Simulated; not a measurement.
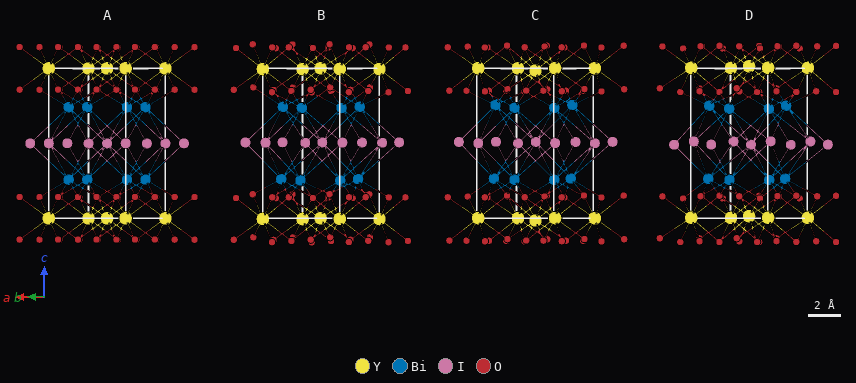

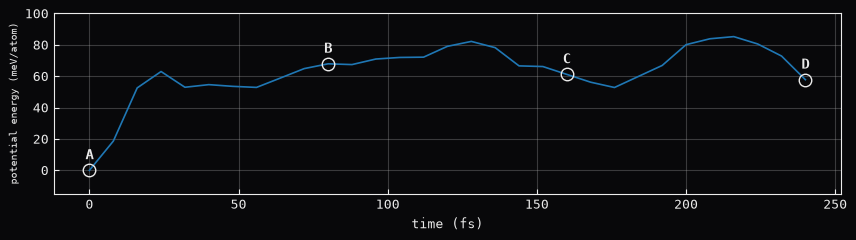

Molecular dynamics of a 16-atom cell of YBi₂IO₄ (set up in P4/mmm), 240 fs long. Frames (A at 0 fs, B at 80 fs, C at 160 fs, D at 240 fs) and the history of the run. Style: ball-and-stick. Shown: the simulation cell, from a free direction. Bonds to atoms that aren't drawn are left out.

Method: DFT PBE+D3(BJ), scalar-relativistic, plane waves, PAW. Run with plane-wave cutoff 420 eV; k-point mesh 2 × 2 × 2; Fermi-Dirac smearing 0.0689 eV; volume 1.02 times that of the reference cell; Langevin thermostat (NVT); set temperature 800 K; time step 8 fs; friction 0.05 per fs.

Input
```yaml
crystal:
  lattice:
    - [3.9235133351, -3.9235133351, 0.0]
    - [3.9235133351, 3.9235133351, 0.0]
    - [0.0, 0.0, 9.6152601217]
  atoms:
    - { symbol: "Y", position: [0.0, 0.0, 0.0] }
    - { symbol: "Y", position: [0.5, 0.5, 0.0] }
    - { symbol: Bi, position: [0.0, 0.5, 0.7414] }
    - { symbol: Bi, position: [0.5, 0.0, 0.7414] }
    - { symbol: Bi, position: [0.0, 0.5, 0.2586] }
    - { symbol: Bi, position: [0.5, 0.0, 0.2586] }
    - { symbol: I, position: [0.0, 0.0, 0.5] }
    - { symbol: I, position: [0.5, 0.5, 0.5] }
    - { symbol: O, position: [0.25, 0.25, 0.858] }
    - { symbol: O, position: [0.75, 0.75, 0.858] }
    - { symbol: O, position: [0.75, 0.25, 0.858] }
    - { symbol: O, position: [0.25, 0.75, 0.858] }
    - { symbol: O, position: [0.25, 0.25, 0.142] }
    - { symbol: O, position: [0.75, 0.75, 0.142] }
    - { symbol: O, position: [0.75, 0.25, 0.142] }
    - { symbol: O, position: [0.25, 0.75, 0.142] }
basis:
  ecutwfc: 420
kpoints:
  mp_grid: { grid: [2, 2, 2], shift: [0.5, 0.5, 0.5] }
hamiltonian:
  xc: pbe
  dispersion: d3bj
scf:
  occupations: { method: fermi_dirac, width: 0.0689 }
  lower_state_search: "off"
  convergence: { dr2_threshold: 1.0e-07 }
output:
  forces: true
  stress: true
md:
  timestep: 8.0
  n_steps: 30
  ensemble: nvt_langevin
  temperature: 800.0
  initial_velocities: maxwell_boltzmann
  seed: 85606
  friction: 0.05
```

Command:
```bash
dft run input.yaml --threads 4 --pin off --max-ram 5120MiB --backend cpu --events-out ev --progress --plain --runs-dir out
```

Question: What do the frames and curves show?

Answer: In the second half of the run the atoms are, in the root-mean-square, this far from where they began (common drift taken out): I 0.17 Å, O 0.15 Å, Bi 0.14 Å, Y 0.14 Å. That is small against the typical shortest distance between atoms in the first frame, about 2.3 Å: the atoms vibrate about their sites and the arrangement holds. Over the second half the temperature averages 674 K (spread ±128 K). The potential energy in the second half lies on average 70.6 meV per atom above the first frame. The mean pressure there is 1.2 GPa. The time step of 8 fs is long for the fastest vibrations here (lightest element oxygen).

Run time: the PBE+D3(BJ) dynamics run behind this (16 atoms in its input) needed 89 s of wall time on 4 threads (processor not recorded). The program was a development build.
